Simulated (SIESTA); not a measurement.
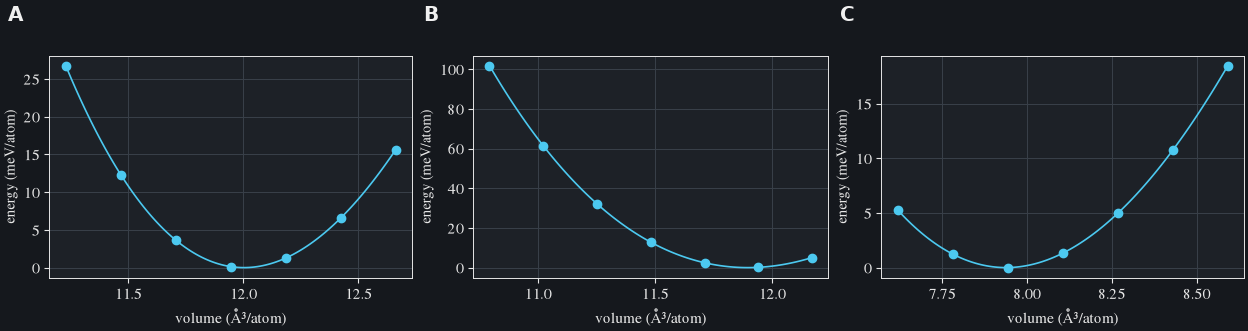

Each panel shows the energy against volume for one of these solids: Al₂O₃, P-3m1 (No. 164); Be, P6_3/mmc (No. 194); HfN, Fm-3m (No. 225).

Calculation (SIESTA 5.4.2): DFT in numerical atomic orbitals with pseudopotentials, no spin polarisation; energies at scaled volumes of the given cell, shape and fractions fixed, counted from the fit's minimum, third-order Birch-Murnaghan fit. Level: PBE.

### Match the panels to the solids.

A is Al₂O₃ (energy from 0.14 meV/atom to 26.75 meV/atom, V0 12 Å³/atom, B0 152 GPa); B is HfN (energy from 0 meV/atom to 102 meV/atom, V0 11.9 Å³/atom, B0 267 GPa); C is Be (energy from 0.00 meV/atom to 18.47 meV/atom, V0 7.938 Å³/atom, B0 124 GPa).

For Al₂O₃, limits of the calculation: mulliken charges mean little with such far-reaching orbitals; the atomic fractions, and in a volume scan the shape, are frozen while scaling, which makes layered, chain and framework solids too stiff.

For Be, limits of the calculation: mulliken charges mean little with such far-reaching orbitals; short basis over semicore shells; the atomic fractions, and in a volume scan the shape, are frozen while scaling, which makes layered, chain and framework solids too stiff.

For HfN, limits of the calculation: mulliken charges mean little with such far-reaching orbitals; short basis over semicore shells.

Time and hardware: 3 timed runs behind this (PBE equation of state; inputs of 2 to 5 atoms) needed 4.6 to 19 min of wall time each, on one thread of Arm Neoverse V1 or Arm Neoverse V2. The hosts were shared with other jobs.
